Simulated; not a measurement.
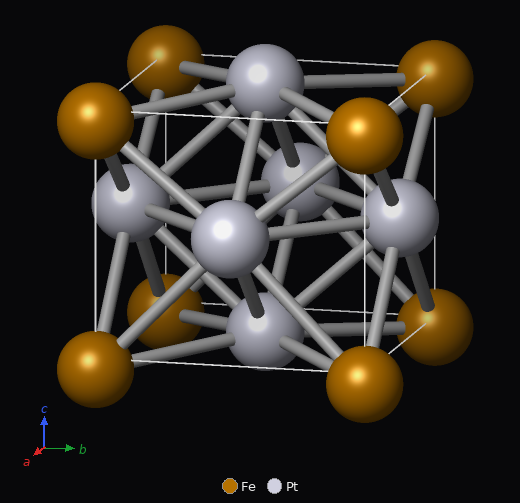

A ball-and-stick rendering, viewed slightly off an axis. The wireframe shows the conventional unit cell. Cell: a = 4.05 Å, b = 4.05 Å, c = 3.70 Å, α = 90.00°, β = 90.00°, γ = 90.00°.

The structure was taken from a structure as deposited in the Crystallography Open Database. The cell was then strained or its atoms displaced on purpose. A calculation with the program used it as input.

> Describe the arrangement of the atoms.

This is FePt3. The structure has P4mm (No. 99) symmetry and a primitive tetragonal lattice. Content of the cell: 1 Fe, 3 Pt (Z = 1). Within bonding distance, the neighbour counts come to Fe 12 and Pt 12.

Electronic-structure method: unnamed code, DFT PBEsol, scalar-relativistic, plane waves, PAW. Parameters: a cutoff energy of 420 eV, a 10×10×10 k-point grid, Gaussian smearing of 0.1 eV, collinear spins.

> Which atoms carry magnetic moments in this run, and how do they order?

The state reached is ferromagnetic. Sizes: Fe 3.3 μB and Pt 0.3 to 0.4 μB; net moment 4.4 μB in the run's cell of 4 atoms.

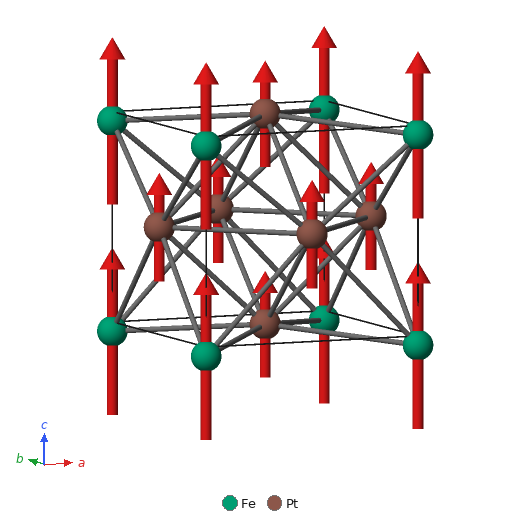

Site moments above 0.25 μB as arrows, small induced ones on non-metal atoms left out (red along the largest or up, blue against, purple across). The run's cell of 4 atoms is drawn, so axes and origin can differ from the first picture.

> What is the band gap, if any?

No gap: in this calculation bands cross the Fermi level.

> Is this an equilibrium geometry for the method given?

No. The largest force is 0.90 eV/Å, on Fe. The pressure is -10.4 GPa, so the cell would contract.

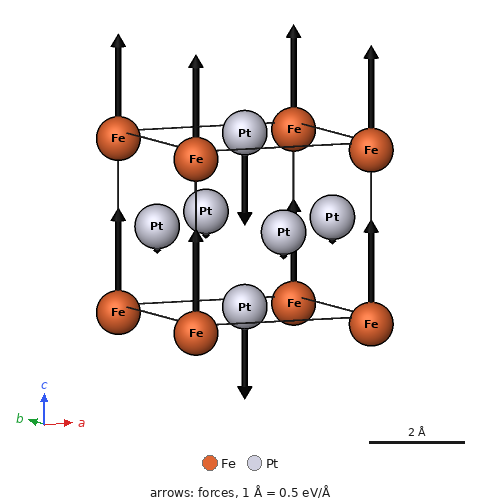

The forces as arrows. The run's cell of 4 atoms is drawn, so axes and origin can differ from the first picture.

Run time: the PBEsol single point behind this (4 atoms in its input) needed 53 s of wall time on one thread of Intel Xeon 6975P-C (Granite Rapids), with a peak memory of 0.74 GiB. The command was `dft run input.yaml --threads 1 --pin off --max-ram 2560MiB --backend cpu --events-out ev --progress --plain --runs-dir out`. The host was shared, and the program was a development build.
